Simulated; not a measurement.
**GaAs: geometry relaxation (part 3 of 3)**

The same run, continued: GaAs (slab, 16 atoms in the cell); DFT PBE, scalar-relativistic, plane waves, PAW, no spin polarisation; cutoff 420 eV, 2×2×1 k-mesh, Gaussian smearing of 0.05 eV. The structure derives from an entry of the Crystallography Open Database. The input holds or restrains some coordinates. It belongs to a series of runs on one base structure; here: clean slab, lower planes held.

Geometry of the input (Å; fractional positions):
```
8.1252  0.0000  0.0000
-4.0626  7.0366  0.0000
0.0000  0.0000  20.1464
As 0.5000  0.0000  0.3971
As 0.5000  0.5000  0.3971
As 0.0000  0.0000  0.3971
As -0.0000  0.5000  0.3971
Ga 0.1667  0.8333  0.4383
Ga 0.1667  0.3333  0.4383
Ga 0.6667  0.8333  0.4383
Ga 0.6667  0.3333  0.4383
As 0.6667  0.8333  0.5617
As 0.6667  0.3333  0.5617
As 0.1667  0.8333  0.5617
As 0.1667  0.3333  0.5617
Ga 0.3333  0.6667  0.6029
Ga 0.3333  0.1667  0.6029
Ga 0.8333  0.6667  0.6029
Ga 0.8333  0.1667  0.6029
```

**Output, continued**
```
  k-point 1: bands = ["-36.2777", "-36.2777", "-36.2776", "-36.2776", "-36.2770", "-36.2770", "-36.2769", "-36.2769", "-36.2552", "-36.2552", "-36.2549", "-36.2549", "-36.2526", "-36.2526", "-36.2525", "-36.2525", "-36.2524", "-36.2524", "-36.2523", "-36.2523", "-35.0968", "-35.0968", "-35.0966", "-35.0966", "-35.0963", "-35.0963", "-35.0960", "-35.0960", "-35.0676", "-35.0676", "-35.0675", "-35.0675", "-35.0674", "-35.0674", "-35.0673", "-35.0673", "-35.0605", "-35.0605", "-35.0602", "-35.0602", "-16.1126", "-16.1126", "-16.0976", "-16.0976", "-16.0453", "-16.0453", "-16.0347", "-16.0347", "-16.0168", "-16.0168", "-16.0165", "-16.0165", "-15.9812", "-15.9812", "-15.9766", "-15.9766", "-15.9562", "-15.9562", "-15.9441", "-15.9441", "-14.9537", "-14.9537", "-14.9465", "-14.9465", "-14.9173", "-14.9173", "-14.9062", "-14.9062", "-14.8921", "-14.8921", "-14.8889", "-14.8889", "-14.8346", "-14.8346", "-14.8332", "-14.8332", "-14.8142", "-14.8142", "-14.8064", "-14.8064", "-12.4631", "-12.4631", "-11.6721", "-11.6721", "-10.8821", "-10.8821", "-10.1300", "-10.1300", "-7.3655", "-7.3655", "-6.0525", "-6.0525", "-5.8951", "-5.8951", "-4.9004", "-4.9004", "-4.4863", "-4.4863", "-3.2648", "-3.2648", "-2.9299", "-2.9299", "-2.9019", "-2.9019", "-2.8616", "-2.8616", "-1.4428", "-1.4428", "-1.1947", "-1.1947", "-0.8777", "-0.8777", "0.2483", "0.2483", "0.5908", "0.5908", "1.1921", "1.1921", "2.4175", "2.4175", "2.4265", "2.4265", "3.2855", "3.2855", "3.4413", "3.4413", "3.8895", "3.8895", "3.9475", "3.9475", "4.3775", "4.3775", "4.4560", "4.4560", "4.6615"]
--- Relaxed structure (6 steps of the walk, 6 accepted, 0 SCFs on fresh bases) ---
  F+E_penalty+E_count = -69112.59325865 eV   max|allowed force component| = 2.048e-2 eV/Å
  atoms:
    - { symbol: As, position: [0.49999999999999994, -4.047688110558697e-17, 0.3970937871] }
    - { symbol: As, position: [0.5, 0.49999999999999994, 0.3970937871] }
    - { symbol: As, position: [2.8912057931869714e-17, -4.047688110558697e-17, 0.3970937871] }
    - { symbol: As, position: [1.1102230246251565e-16, 0.49999999999999994, 0.3970937871] }
    - { symbol: Ga, position: [0.16666666666666677, 0.8333333333333335, 0.4382562722] }
    - { symbol: Ga, position: [0.16666666666666666, 0.3333333333333333, 0.4382562722] }
    - { symbol: Ga, position: [0.6666666666666666, 0.8333333333333335, 0.4382562722] }
    - { symbol: Ga, position: [0.6666666666666666, 0.3333333333333333, 0.4382562722] }
    - { symbol: As, position: [0.6666666666666666, 0.8333333333333335, 0.5749660790554353] }
    - { symbol: As, position: [0.6666666666666666, 0.3333333333333333, 0.5749660790554353] }
    - { symbol: As, position: [0.16666666666666677, 0.8333333333333335, 0.5749660790554353] }
    - { symbol: As, position: [0.16666666666666666, 0.3333333333333333, 0.5749660790554353] }
    - { symbol: Ga, position: [0.3333333333333334, 0.6666666666666666, 0.6001141588844564] }
    - { symbol: Ga, position: [0.33333333333333337, 0.16666666666666663, 0.6001141588844564] }
    - { symbol: Ga, position: [0.8333333333333333, 0.6666666666666666, 0.6001141588844564] }
    - { symbol: Ga, position: [0.8333333333333333, 0.16666666666666663, 0.6001141588844564] }
```

**Trajectory as extended XYZ (Å, eV, eV/Å), 6 frames, from step=1 to step=6**
```
16
Lattice="8.1252 0.0000 0.0000 -4.0626 7.0366 0.0000 0.0000 0.0000 20.1464" Properties=species:S:1:pos:R:3:forces:R:3 step=1 energy=-69112.00840
As    4.0626    0.0000    8.0000    0.0000   0.0000   0.3246
As    2.0313    3.5183    8.0000    0.0000   0.0000   0.3246
As    0.0000    0.0000    8.0000    0.0000   0.0000   0.3246
As   -2.0313    3.5183    8.0000    0.0000   0.0000   0.3246
Ga   -2.0313    5.8639    8.8293    0.0000   0.0000  -0.9995
Ga    0.0000    2.3455    8.8293    0.0000   0.0000  -0.9995
Ga    2.0313    5.8639    8.8293    0.0000   0.0000  -0.9995
Ga    4.0626    2.3455    8.8293    0.0000   0.0000  -0.9995
As    2.0313    5.8639   11.3171    0.0000   0.0000   1.2403
As    4.0626    2.3455   11.3171    0.0000   0.0000   1.2403
As   -2.0313    5.8639   11.3171    0.0000   0.0000   1.2403
As    0.0000    2.3455   11.3171    0.0000   0.0000   1.2403
Ga    0.0000    4.6911   12.1464    0.0000   0.0000  -0.5658
Ga    2.0313    1.1728   12.1464    0.0000   0.0000  -0.5658
Ga    4.0626    4.6911   12.1464    0.0000   0.0000  -0.5658
Ga    6.0939    1.1728   12.1464    0.0000   0.0000  -0.5658
16
Lattice="8.1252 0.0000 0.0000 -4.0626 7.0366 0.0000 0.0000 0.0000 20.1464" Properties=species:S:1:pos:R:3:forces:R:3 step=2 energy=-69112.41347
As    4.0626    0.0000    8.0000    0.0000   0.0000   0.3687
As    2.0313    3.5183    8.0000    0.0000   0.0000   0.3687
As    0.0000    0.0000    8.0000    0.0000   0.0000   0.3687
As   -2.0313    3.5183    8.0000    0.0000   0.0000   0.3687
Ga   -2.0313    5.8639    8.8293    0.0000   0.0000  -0.6875
Ga    0.0000    2.3455    8.8293    0.0000   0.0000  -0.6875
Ga    2.0313    5.8639    8.8293    0.0000   0.0000  -0.6875
Ga    4.0626    2.3455    8.8293    0.0000   0.0000  -0.6875
As    2.0313    5.8639   11.4243    0.0000   0.0000   0.5147
As    4.0626    2.3455   11.4243    0.0000   0.0000   0.5147
As   -2.0313    5.8639   11.4243    0.0000   0.0000   0.5147
As    0.0000    2.3455   11.4243    0.0000   0.0000   0.5147
Ga    0.0000    4.6911   12.1005    0.0000   0.0000  -0.1956
Ga    2.0313    1.1728   12.1005    0.0000   0.0000  -0.1956
Ga    4.0626    4.6911   12.1005    0.0000   0.0000  -0.1956
Ga    6.0939    1.1728   12.1005    0.0000   0.0000  -0.1956
16
Lattice="8.1252 0.0000 0.0000 -4.0626 7.0366 0.0000 0.0000 0.0000 20.1464" Properties=species:S:1:pos:R:3:forces:R:3 step=3 energy=-69112.55460
As    4.0626    0.0000    8.0000    0.0000   0.0000   0.2618
As    2.0313    3.5183    8.0000    0.0000   0.0000   0.2618
As    0.0000    0.0000    8.0000    0.0000   0.0000   0.2618
As   -2.0313    3.5183    8.0000    0.0000   0.0000   0.2618
Ga   -2.0313    5.8639    8.8293    0.0000   0.0000  -0.2965
Ga    0.0000    2.3455    8.8293    0.0000   0.0000  -0.2965
Ga    2.0313    5.8639    8.8293    0.0000   0.0000  -0.2965
Ga    4.0626    2.3455    8.8293    0.0000   0.0000  -0.2965
As    2.0313    5.8639   11.5492    0.0000   0.0000   0.1953
As    4.0626    2.3455   11.5492    0.0000   0.0000   0.1953
As   -2.0313    5.8639   11.5492    0.0000   0.0000   0.1953
As    0.0000    2.3455   11.5492    0.0000   0.0000   0.1953
Ga    0.0000    4.6911   12.1441    0.0000   0.0000  -0.1608
Ga    2.0313    1.1728   12.1441    0.0000   0.0000  -0.1608
Ga    4.0626    4.6911   12.1441    0.0000   0.0000  -0.1608
Ga    6.0939    1.1728   12.1441    0.0000   0.0000  -0.1608
16
Lattice="8.1252 0.0000 0.0000 -4.0626 7.0366 0.0000 0.0000 0.0000 20.1464" Properties=species:S:1:pos:R:3:forces:R:3 step=4 energy=-69112.58712
As    4.0626    0.0000    8.0000    0.0000   0.0000   0.1855
As    2.0313    3.5183    8.0000    0.0000   0.0000   0.1855
As    0.0000    0.0000    8.0000    0.0000   0.0000   0.1855
As   -2.0313    3.5183    8.0000    0.0000   0.0000   0.1855
Ga   -2.0313    5.8639    8.8293    0.0000   0.0000  -0.1491
Ga    0.0000    2.3455    8.8293    0.0000   0.0000  -0.1491
Ga    2.0313    5.8639    8.8293    0.0000   0.0000  -0.1491
Ga    4.0626    2.3455    8.8293    0.0000   0.0000  -0.1491
As    2.0313    5.8639   11.6138    0.0000   0.0000  -0.0999
As    4.0626    2.3455   11.6138    0.0000   0.0000  -0.0999
As   -2.0313    5.8639   11.6138    0.0000   0.0000  -0.0999
As    0.0000    2.3455   11.6138    0.0000   0.0000  -0.0999
Ga    0.0000    4.6911   12.0781    0.0000   0.0000   0.0637
Ga    2.0313    1.1728   12.0781    0.0000   0.0000   0.0637
Ga    4.0626    4.6911   12.0781    0.0000   0.0000   0.0637
Ga    6.0939    1.1728   12.0781    0.0000   0.0000   0.0637
16
Lattice="8.1252 0.0000 0.0000 -4.0626 7.0366 0.0000 0.0000 0.0000 20.1464" Properties=species:S:1:pos:R:3:forces:R:3 step=5 energy=-69112.59326
As    4.0626    0.0000    8.0000    0.0000   0.0000   0.1744
As    2.0313    3.5183    8.0000    0.0000   0.0000   0.1744
As    0.0000    0.0000    8.0000    0.0000   0.0000   0.1744
As   -2.0313    3.5183    8.0000    0.0000   0.0000   0.1744
Ga   -2.0313    5.8639    8.8293    0.0000   0.0000  -0.1740
Ga    0.0000    2.3455    8.8293    0.0000   0.0000  -0.1740
Ga    2.0313    5.8639    8.8293    0.0000   0.0000  -0.1740
Ga    4.0626    2.3455    8.8293    0.0000   0.0000  -0.1740
As    2.0313    5.8639   11.5835    0.0000   0.0000   0.0201
As    4.0626    2.3455   11.5835    0.0000   0.0000   0.0201
As   -2.0313    5.8639   11.5835    0.0000   0.0000   0.0201
As    0.0000    2.3455   11.5835    0.0000   0.0000   0.0201
Ga    0.0000    4.6911   12.0901    0.0000   0.0000  -0.0206
Ga    2.0313    1.1728   12.0901    0.0000   0.0000  -0.0206
Ga    4.0626    4.6911   12.0901    0.0000   0.0000  -0.0206
Ga    6.0939    1.1728   12.0901    0.0000   0.0000  -0.0206
16
Lattice="8.1252 0.0000 0.0000 -4.0626 7.0366 0.0000 0.0000 0.0000 20.1464" Properties=species:S:1:pos:R:3:forces:R:3 step=6 energy=-69112.59326
As    4.0626    0.0000    8.0000    0.0000   0.0000   0.1744
As    2.0313    3.5183    8.0000    0.0000   0.0000   0.1744
As    0.0000    0.0000    8.0000    0.0000   0.0000   0.1744
As   -2.0313    3.5183    8.0000    0.0000   0.0000   0.1744
Ga   -2.0313    5.8639    8.8293    0.0000   0.0000  -0.1740
Ga    0.0000    2.3455    8.8293    0.0000   0.0000  -0.1740
Ga    2.0313    5.8639    8.8293    0.0000   0.0000  -0.1740
Ga    4.0626    2.3455    8.8293    0.0000   0.0000  -0.1740
As    2.0313    5.8639   11.5835    0.0000   0.0000   0.0201
As    4.0626    2.3455   11.5835    0.0000   0.0000   0.0201
As   -2.0313    5.8639   11.5835    0.0000   0.0000   0.0201
As    0.0000    2.3455   11.5835    0.0000   0.0000   0.0201
Ga    0.0000    4.6911   12.0901    0.0000   0.0000  -0.0205
Ga    2.0313    1.1728   12.0901    0.0000   0.0000  -0.0205
Ga    4.0626    4.6911   12.0901    0.0000   0.0000  -0.0205
Ga    6.0939    1.1728   12.0901    0.0000   0.0000  -0.0205
```

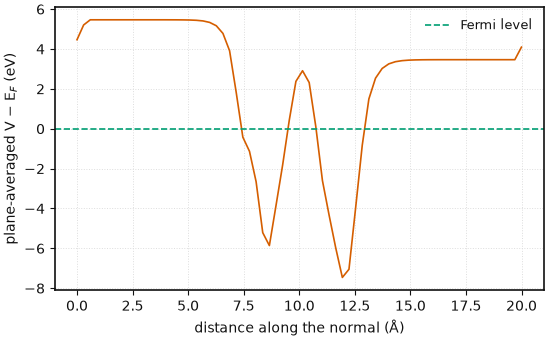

Plane average of the electrostatic potential energy of an electron across the cell, from the Fermi level. The vacuum level lies 3.46 eV above the Fermi level on the upper side and 5.46 eV on the lower.

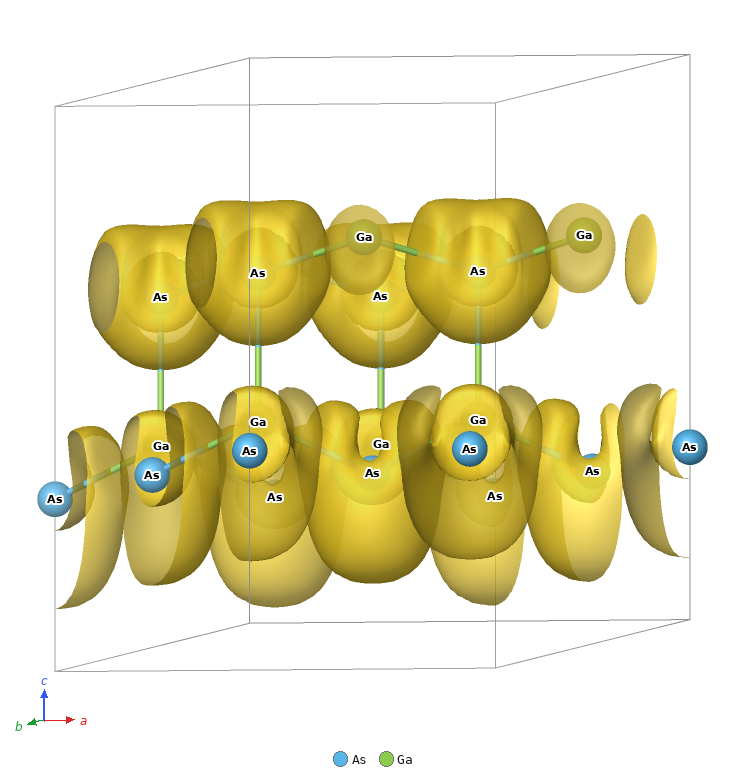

Isosurface of the ELF at 0.6 (yellow), seen at an oblique angle. Only the valence region is drawn (cores and ρ < 0.01 e/Å³ removed). Sticks mark near contacts. Along the contacts the grid gives the following. Ga–As (2.40 Å): the ELF peaks at about 0.75 between the atoms, which marks a shared electron pair. Ga–As (2.49 Å): the ELF is about 0.70 at the midpoint. In a PAW calculation such maps are meaningful between the atoms, not at the nuclei.

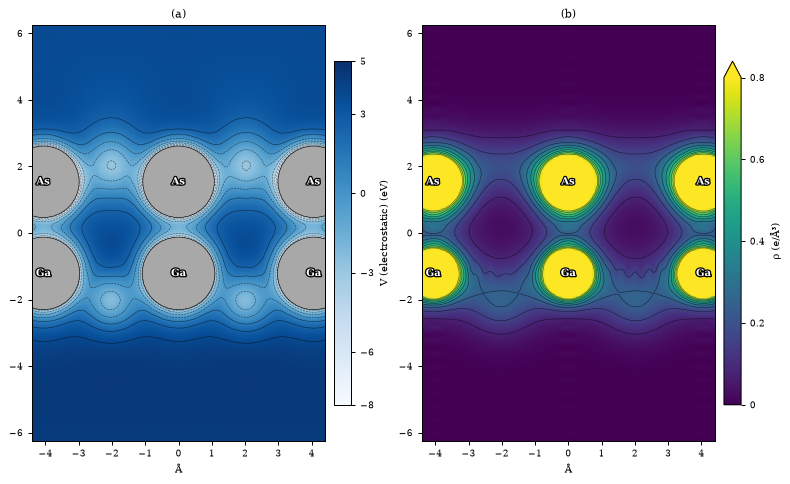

(a) electrostatic potential energy of an electron; (b) valence charge density (pseudo) on the (010) plane of the calculation cell, a cut from vacuum to vacuum. Grey discs, where drawn, cover atomic cores. The section cuts through Ga and As sites. Ga–As (2.75 Å): ρ is about 0.31 e/Å³ halfway, with its minimum of 0.23 e/Å³ about 1.2 Å from Ga. The density dies away to nearly zero in the vacuum.

**Summary**

| quantity | value |
| --- | --- |
| outcome | converged under the restraints of the input |
| electrons treated | 224 |
| free energy | −69112.5933 eV |
| work function, top face | 3.46 eV |
| work function, bottom face | 5.46 eV |
| Fermi energy | −0.436 eV |
| gap on the k-point mesh | none (metallic) |
| final volume | 1151.85 Å³ |
| work function (upper face) | 3.46 eV |
| largest force (length of the vector) at the end, held atoms and coordinates included | 0.174 eV/Å |
| hardware | 4 threads of Intel Xeon (Sapphire Rapids), 32 GiB of memory available, shared host |
| wall time | 25 s (CPU time 95 s) |
| peak memory | 1.9 GiB |

The program warns: the exchange-correlation potential is rough where the density is thin.
